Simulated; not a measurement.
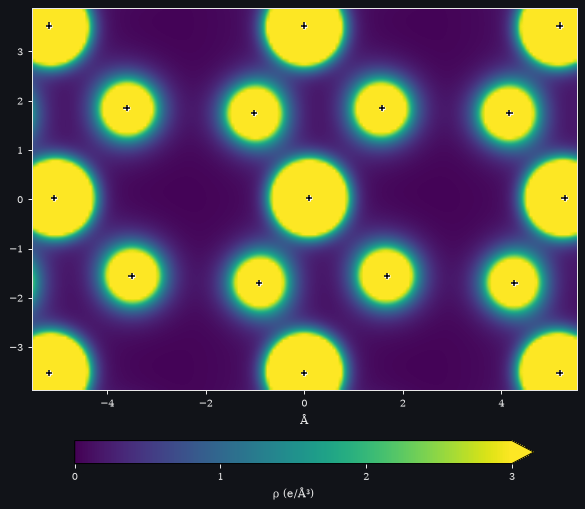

The valence pseudo-density on a plane through atoms (crosses mark nuclei in the plane).

Theory: DFT LDA, scalar-relativistic, plane waves, PAW.

Candidates:
A. HfO$_{2}$, a = 5.18 Å, b = 4.98 Å, c = 5.00 Å, α = 90.00°, β = 90.00°, γ = 90.00°. Space group Pca2₁; a cell that goes back to a database of computed crystals (as listed there, or changed since), not necessarily the ambient phase.
B. In$_{2}$O$_{3}$, a = 8.72 Å, b = 8.72 Å, c = 8.72 Å, α = 109.47°, β = 109.47°, γ = 109.47°. Space group Ia-3.

Which system is this?

Answer. Candidate A: HfO$_{2}$ on the (011) plane of the conventional cell, which holds Hf and O. Hf–O (2.04 Å): the density is about 0.87 e/Å³ at the midpoint. Hf–O (2.24 Å): ρ at the midpoint is about 0.51 e/Å³.

Time and hardware: of two timed runs behind this, the shorter needed 11 s of wall time and the longer 17 s, on 4 to 8 threads of Intel Xeon Platinum 8375C (Ice Lake) or Intel Xeon Platinum 8488C (Sapphire Rapids). Shared hosts; development build.
